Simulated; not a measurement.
One cell, run at 5 values of the smearing width.
- system: TiCo$_{3}$ (Pm-3m, 4 atoms in the cell)
- method: DFT PBEsol, scalar-relativistic, plane waves, PAW; cutoff 420 eV, 6×6×6 k-mesh, collinear spins, Gaussian smearing
ΔE is the free energy less its value at the smallest setting, 0.01 eV.
Dashed lines or grey bands mark the tolerance: 1 meV/atom and 0.04 μB per cell.
On logarithmic panels, open markers lie below the reference value and filled ones above.
Values: 0.4 eV, 0.2 eV, 0.1 eV, 0.05 eV and 0.01 eV.

Question: How do the results converge (to 1 meV/atom, 0.04 μB per cell and 0.1 GPa)?

Answer: The free energy is within 1 meV/atom of the smallest setting's value from 0.05 eV down. It is off by 46 meV/atom at 0.4 eV, 11 meV/atom at 0.2 eV and 2.9 meV/atom at 0.1 eV (always below it). The absolute moment ∫|m| is within 0.04 μB per cell of the smallest setting's value from 0.1 eV down. It is 3.21 μB per cell at 0.4 eV, 3.86 μB per cell at 0.2 eV and 3.99 μB per cell at 0.01 eV. The pressure is within 0.1 GPa of the smallest setting's value from 0.1 eV down. It is −11.04 GPa at 0.4 eV, −10.32 GPa at 0.2 eV and −10.18 GPa at 0.01 eV. The free energy falls with the width because it holds the −TS term of the fractional occupations.

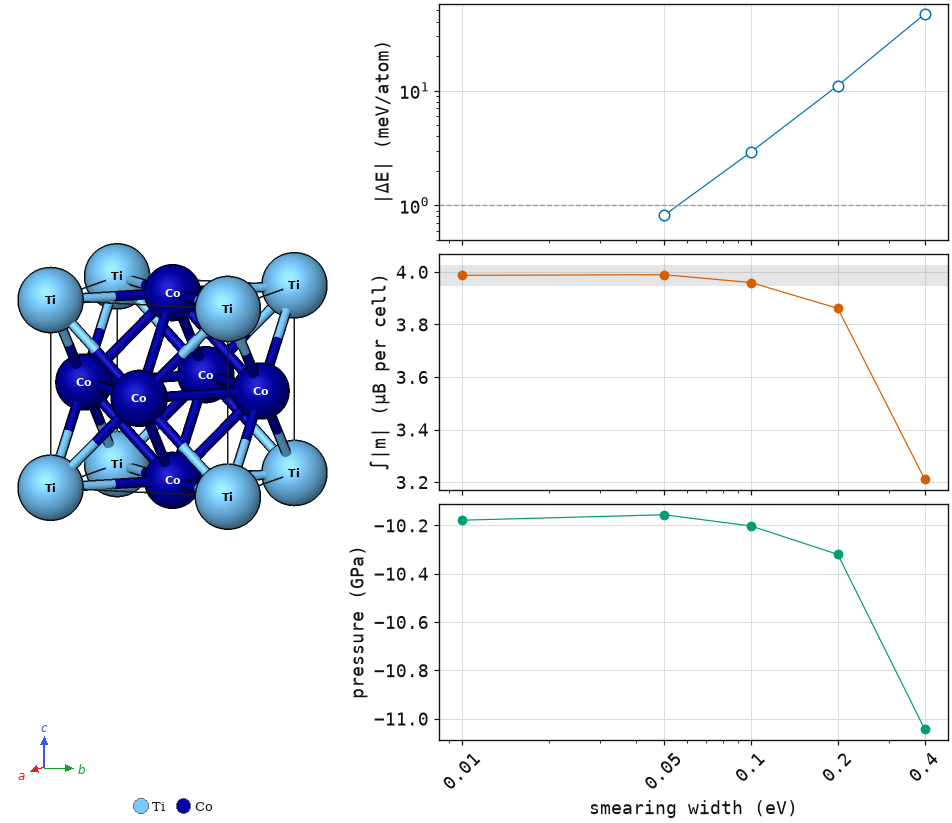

Beside the plot: the structure in its conventional cell.

Time and hardware: 5 timed runs behind this (PBEsol single point; inputs of 4 atoms) took 5.2 to 5.7 s of wall time each (median 5.4 s), on one thread of Intel Xeon 6975P-C (Granite Rapids). Launch command: `dft run input.yaml --threads 1 --pin off --max-ram 2560MiB --backend cpu --events-out ev --progress --plain --runs-dir out`. The hosts were shared, so the times are rough. The program was a development build.
